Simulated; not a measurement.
A series of calculations on C$_{26}$N

### Relaxation

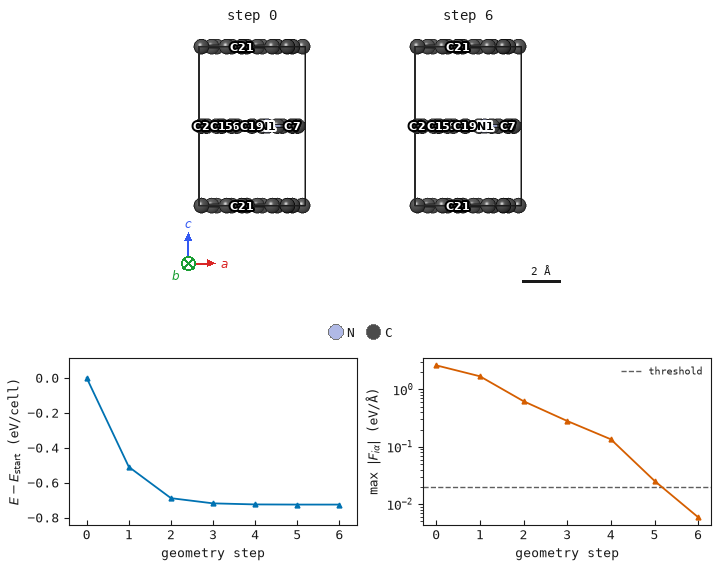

First and last geometry of a relaxation of a defect cell of composition C26N, with the history of the run. A ball-and-stick model of the cell of the calculation (origin shifted), seen along the b axis.

Case: N after trading places with the vacancy, charge +0, atoms relaxed.

Computed with DFT PBE, scalar-relativistic, plane waves, PAW.

Input
```yaml
crystal:
  lattice:
    - [4.933065567, -4.2721600996, 0.0]
    - [-6.1663319588, -2.1360800497, 0.0]
    - [0.0, 0.0, -8.4654494173]
  atoms:
    - { symbol: "N", position: [0.7619047619, 0.8095238095, 0.75] }
    - { symbol: C, position: [0.1428571429, 0.7142857143, 0.75] }
    - { symbol: C, position: [0.7142857143, 0.5714285714, 0.75] }
    - { symbol: C, position: [0.2857142857, 0.4285714286, 0.75] }
    - { symbol: C, position: [0.8571428571, 0.2857142857, 0.75] }
    - { symbol: C, position: [0.4285714286, 0.1428571429, 0.75] }
    - { symbol: C, position: [0.0, 0.0, 0.75] }
    - { symbol: C, position: [0.5714285714, 0.8571428571, 0.25] }
    - { symbol: C, position: [0.1428571429, 0.7142857143, 0.25] }
    - { symbol: C, position: [0.7142857143, 0.5714285714, 0.25] }
    - { symbol: C, position: [0.2857142857, 0.4285714286, 0.25] }
    - { symbol: C, position: [0.8571428571, 0.2857142857, 0.25] }
    - { symbol: C, position: [0.4285714286, 0.1428571429, 0.25] }
    - { symbol: C, position: [0.0, 0.0, 0.25] }
    - { symbol: C, position: [0.3333333333, 0.6666666667, 0.75] }
    - { symbol: C, position: [0.9047619048, 0.5238095238, 0.75] }
    - { symbol: C, position: [0.4761904762, 0.380952381, 0.75] }
    - { symbol: C, position: [0.0476190476, 0.2380952381, 0.75] }
    - { symbol: C, position: [0.619047619, 0.0952380952, 0.75] }
    - { symbol: C, position: [0.1904761905, 0.9523809524, 0.75] }
    - { symbol: C, position: [0.5238095238, 0.619047619, 0.25] }
    - { symbol: C, position: [0.0952380952, 0.4761904762, 0.25] }
    - { symbol: C, position: [0.6666666667, 0.3333333333, 0.25] }
    - { symbol: C, position: [0.2380952381, 0.1904761905, 0.25] }
    - { symbol: C, position: [0.8095238095, 0.0476190476, 0.25] }
    - { symbol: C, position: [0.380952381, 0.9047619048, 0.25] }
    - { symbol: C, position: [0.9523809524, 0.7619047619, 0.25] }
basis:
  ecutwfc: 420
  xc_grid: 2
kpoints:
  mp_grid: { grid: [4, 4, 3], shift: [0.0, 0.0, 0.0] }
hamiltonian:
  xc: pbe
scf:
  occupations: { method: gaussian, width: 0.1 }
output:
  forces: true
  stress: false
  eigenvalues: true
  write_density: true
  write_potential: true
  elf: true
  volumetric_format: npy
relax:
  adjacent_minimum: "off"
  f_tol: 0.02
  max_steps: 60
```

Launched with:
```bash
dft run input.yaml --threads 4 --pin off --max-ram 10240MiB --backend cpu --events-out ev --progress --plain --runs-dir out
```

Question: What do the curves and the structures tell?

Answer: It converged. The energy falls by 0.725 eV per cell of the calculation in 6 geometry steps. Largest force component: 2.6 eV/Å at the start, 0.0059 eV/Å at the end. C19 moves most: 0.16 Å roughly along [−1 −1 0]. Largest moves by element: C 0.16 Å, N 0.11 Å. The cell doesn't change. Among the contacts that change: C4–C18 1.424 → 1.504 Å, N1–C3 1.424 → 1.346 Å, C5–C19 1.424 → 1.486 Å, C7–C18 1.424 → 1.480 Å. Among the angles between lasting bonds that change: C18–C5–C19 120.0° → 127.1°, C2–C16–C3 120.0° → 113.4°, C19–C6–C20 120.0° → 113.6°.

Limits of the set-up: the cell has an odd number of electrons but was run without spin polarisation; the periodic images lie only 6.5 Å apart, so the values are limited by the cell's size.

### Relaxation

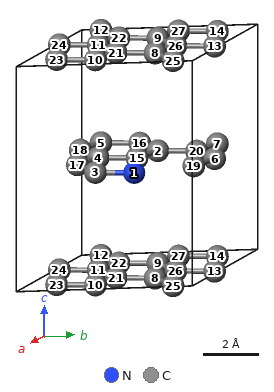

This is the input geometry for a relaxation of a defect cell of composition C26N. Style: ball-and-stick. Shown: the cell of the calculation (origin shifted), slightly off an axis.

The calculation used an electronic-structure code, DFT PBE, scalar-relativistic, plane waves, PAW; settings changed.

Input
```yaml
crystal:
  lattice:
    - [4.933065567, -4.2721600996, 0.0]
    - [-6.1663319588, -2.1360800497, 0.0]
    - [0.0, 0.0, -8.4654494173]
  atoms:
    - { symbol: "N", position: [0.7619047619, 0.8095238095, 0.75] }
    - { symbol: C, position: [0.1428571429, 0.7142857143, 0.75] }
    - { symbol: C, position: [0.7142857143, 0.5714285714, 0.75] }
    - { symbol: C, position: [0.2857142857, 0.4285714286, 0.75] }
    - { symbol: C, position: [0.8571428571, 0.2857142857, 0.75] }
    - { symbol: C, position: [0.4285714286, 0.1428571429, 0.75] }
    - { symbol: C, position: [0.0, 0.0, 0.75] }
    - { symbol: C, position: [0.5714285714, 0.8571428571, 0.25] }
    - { symbol: C, position: [0.1428571429, 0.7142857143, 0.25] }
    - { symbol: C, position: [0.7142857143, 0.5714285714, 0.25] }
    - { symbol: C, position: [0.2857142857, 0.4285714286, 0.25] }
    - { symbol: C, position: [0.8571428571, 0.2857142857, 0.25] }
    - { symbol: C, position: [0.4285714286, 0.1428571429, 0.25] }
    - { symbol: C, position: [0.0, 0.0, 0.25] }
    - { symbol: C, position: [0.3333333333, 0.6666666667, 0.75] }
    - { symbol: C, position: [0.9047619048, 0.5238095238, 0.75] }
    - { symbol: C, position: [0.4761904762, 0.380952381, 0.75] }
    - { symbol: C, position: [0.0476190476, 0.2380952381, 0.75] }
    - { symbol: C, position: [0.619047619, 0.0952380952, 0.75] }
    - { symbol: C, position: [0.1904761905, 0.9523809524, 0.75] }
    - { symbol: C, position: [0.5238095238, 0.619047619, 0.25] }
    - { symbol: C, position: [0.0952380952, 0.4761904762, 0.25] }
    - { symbol: C, position: [0.6666666667, 0.3333333333, 0.25] }
    - { symbol: C, position: [0.2380952381, 0.1904761905, 0.25] }
    - { symbol: C, position: [0.8095238095, 0.0476190476, 0.25] }
    - { symbol: C, position: [0.380952381, 0.9047619048, 0.25] }
    - { symbol: C, position: [0.9523809524, 0.7619047619, 0.25] }
basis:
  ecutwfc: 420
  xc_grid: 2
kpoints:
  mp_grid: { grid: [4, 4, 3], shift: [0.0, 0.0, 0.0] }
hamiltonian:
  xc: pbe
scf:
  occupations: { method: gaussian, width: 0.1 }
  initial_density: { chi_scale: 0.0 }
output:
  forces: true
  eigenvalues: true
relax:
  adjacent_minimum: "off"
  f_tol: 0.02
  max_steps: 60
```

Command:
```bash
dft run input.yaml --threads 4 --pin off --max-ram 10240MiB --backend cpu --events-out ev --progress --plain --runs-dir out
```

**Predict the outcome.**

Over 6 geometry steps the energy falls by 0.725 eV per cell of the calculation. Largest force component: 2.6 eV/Å at the start, 0.0059 eV/Å at the end. The largest moves, 0.16 Å, are those of C15 and C19. C15 goes along [1 3 0]. Largest moves by element: C 0.16 Å, N 0.11 Å. The cell stays as it was. Near-neighbour distances that change, for instance: C4–C18 1.424 → 1.504 Å, N1–C3 1.424 → 1.346 Å, C5–C19 1.424 → 1.486 Å, C7–C18 1.424 → 1.480 Å. Among the angles between lasting bonds that change: C16–C5–C18 120.0° → 112.6°, C18–C5–C19 120.0° → 127.1°, C2–C15–C4 120.0° → 114.3°.

After the run, drawn alike:

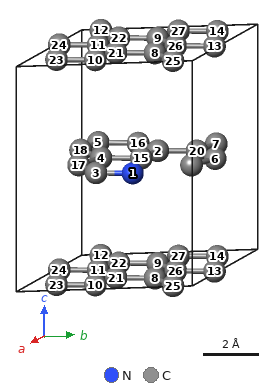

Limits of the set-up: the cell has an odd number of electrons but was run without spin polarisation; the periodic images lie only 6.5 Å apart, so the values are limited by the cell's size.

### Path

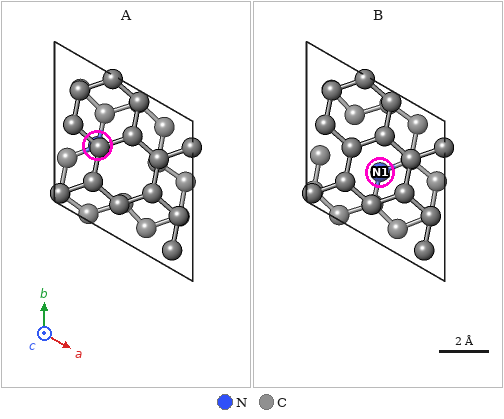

The two relaxed end points of a path for a defect cell of composition C₂₆N (27 atoms in the cell). A ball-and-stick model of the simulation cell (origin moved), seen along the c axis. The moving atom is ringed, with any periodic copies. Bonds to atoms that aren't drawn are left out.

All numbers below come from an electronic-structure code, DFT PBE, scalar-relativistic, plane waves, PAW.

Settings: plane-wave cutoff 420 eV; k-point mesh 4 × 4 × 3; Gaussian smearing 0.1 eV; 5 movable images; climbing image.

Start:
```
N C
1.0
     4.93307   -4.27216    0.00000
    -6.16633   -2.13608    0.00000
     0.00000    0.00000   -8.46545
N C
1 26
Direct
  0.55834 0.86144 0.75000
  0.14833 0.71487 0.75000
  0.74152 0.59491 0.75000
  0.28645 0.42716 0.75000
  0.85381 0.27802 0.75000
  0.43157 0.15385 0.75000
  0.99151 0.97347 0.75000
  0.57042 0.85668 0.25000
  0.14179 0.71384 0.25000
  0.71325 0.57101 0.25000
  0.28471 0.42813 0.25000
  0.85607 0.28521 0.25000
  0.42752 0.14241 0.25000
  0.99892 0.99951 0.25000
  0.33625 0.67464 0.75000
  0.90870 0.52262 0.75000
  0.49027 0.40216 0.75000
  0.03869 0.21908 0.75000
  0.60838 0.08815 0.75000
  0.19232 0.95312 0.75000
  0.52280 0.61862 0.25000
  0.09418 0.47574 0.25000
  0.66562 0.33293 0.25000
  0.23700 0.18999 0.25000
  0.80845 0.04713 0.25000
  0.37993 0.90431 0.25000
  0.95130 0.76148 0.25000
```

End:
```
CELL_PARAMETERS angstrom
4.93307 -4.27216 0.00000
-6.16633 -2.13608 0.00000
0.00000 0.00000 -8.46545
ATOMIC_POSITIONS crystal
N 0.77629 0.80616 0.75000
C 0.14228 0.71446 0.75000
C 0.72622 0.57944 0.75000
C 0.29592 0.44851 0.75000
C 0.84434 0.26542 0.75000
C 0.42591 0.14495 0.75000
C 0.99835 0.99294 0.75000
C 0.57130 0.85674 0.25000
C 0.14276 0.71390 0.25000
C 0.71413 0.57103 0.25000
C 0.28563 0.42821 0.25000
C 0.85701 0.28529 0.25000
C 0.42844 0.14241 0.25000
C 0.99983 0.99961 0.25000
C 0.34312 0.69415 0.75000
C 0.90304 0.51375 0.75000
C 0.48079 0.38956 0.75000
C 0.04815 0.24042 0.75000
C 0.59308 0.07264 0.75000
C 0.18628 0.95271 0.75000
C 0.52368 0.61870 0.25000
C 0.09511 0.47579 0.25000
C 0.66652 0.33293 0.25000
C 0.23797 0.19009 0.25000
C 0.80934 0.04719 0.25000
C 0.38085 0.90435 0.25000
C 0.95224 0.76151 0.25000
```

Q: What barrier does the band find between them, and by what path?

A: The barrier is about 4.04 eV in both directions, with image 3 at the top; the ends have nearly the same energy. The N atom travels furthest, 1.63 Å from end to end, along [3 −1 0], on a straight line. At the highest image its nearest neighbour (C) is 1.84 Å away, against 1.35 Å at the start, and the surrounding atoms stand up to 0.18 Å off the mean of their end positions. Breaking: 2 C–N (1.35 → 2.54–2.56 Å). Forming: 2 C–N (2.54–2.56 → 1.35 Å). The band is converged.

Energies of the converged images:

```csv
image,path (Å),E (eV)
0,0.00,0.000
1,0.35,0.533
2,0.71,2.803
3,1.06,4.040
4,1.41,2.811
5,1.77,0.547
6,2.12,0.004
```

The geometry at the top of the path:

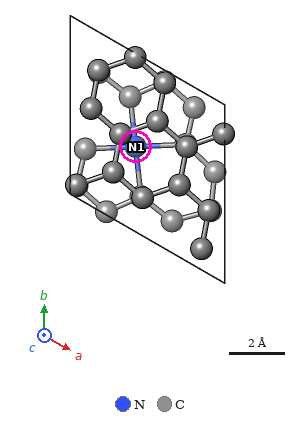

Limits of the set-up: the cell has an odd number of electrons but was run without spin polarisation; the periodic images lie only 6.5 Å apart, so the values are limited by the cell's size.

Run times: 3 timed runs behind this (inputs of 27 atoms) took 94 s to 19 min of wall time each, on 4 threads of Arm Neoverse V1. Among them: PBE relaxation, 1.8 min; PBE path search, 19 min. Each time covers all that its run computed. The hosts were shared with other jobs. The program was a development build.
